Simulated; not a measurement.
Cs₂HgO₂ (space group I4/mmm, No. 139): the geometry relaxed with the program, DFT r2SCAN, scalar-relativistic, plane waves, PAW.

```cif
data_structure
_symmetry_space_group_name_H-M 'I4/mmm'
_symmetry_Int_Tables_number 139
_cell_length_a 4.4222
_cell_length_b 4.4222
_cell_length_c 14.5236
_cell_angle_alpha 90.000
_cell_angle_beta 90.000
_cell_angle_gamma 90.000
_cell_volume 284.02
loop_
_atom_site_label
_atom_site_type_symbol
_atom_site_symmetry_multiplicity
_atom_site_Wyckoff_symbol
_atom_site_fract_x
_atom_site_fract_y
_atom_site_fract_z
_atom_site_occupancy
Cs1 Cs 4 e 0.00000 0.00000 0.33585 1
Hg1 Hg 2 a 0.00000 0.00000 0.00000 1
O1 O 4 e 0.00000 0.00000 0.13537 1
```

Bonds are taken as Cs–O below 3.5 Å and Hg–O below 2.2 Å; no other contact counts. Atoms with one bond or none are removed and atoms with two bonds are replaced by edges, until no such atom is left.

Derive the underlying net.

The result is a binodal (5,6)-connected, three-periodic net: Cs is a 5-connected node; O is a 6-connected node, in the ratio 1:1. Hg becomes part of the edges. It is a single net, without interpenetration.

```
node  links  point symbol  coordination sequence
  Cs      5         4⁸·6²      5 17 38 61 97 146
   O      6       4⁸·6⁶·8      6 17 36 65 98 138
```

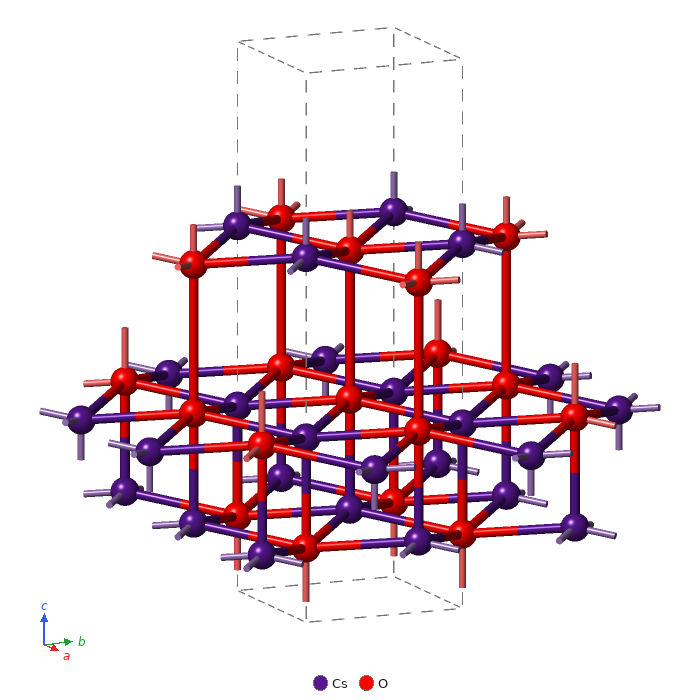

Nodes are coloured by element. Edges to nodes outside the piece are drawn as stubs.

Time and hardware: a run of the r2SCAN cell relaxation behind this (5 atoms in its input) took 19 min (wall time) on one thread of Intel Xeon at 2.5 GHz (Skylake/Cascade Lake). Command: `dft run input.yaml --threads 1 --pin off --max-ram 2560MiB --backend cpu --events-out ev --progress --plain --runs-dir out`. The host was shared with other jobs. The program was a development build.
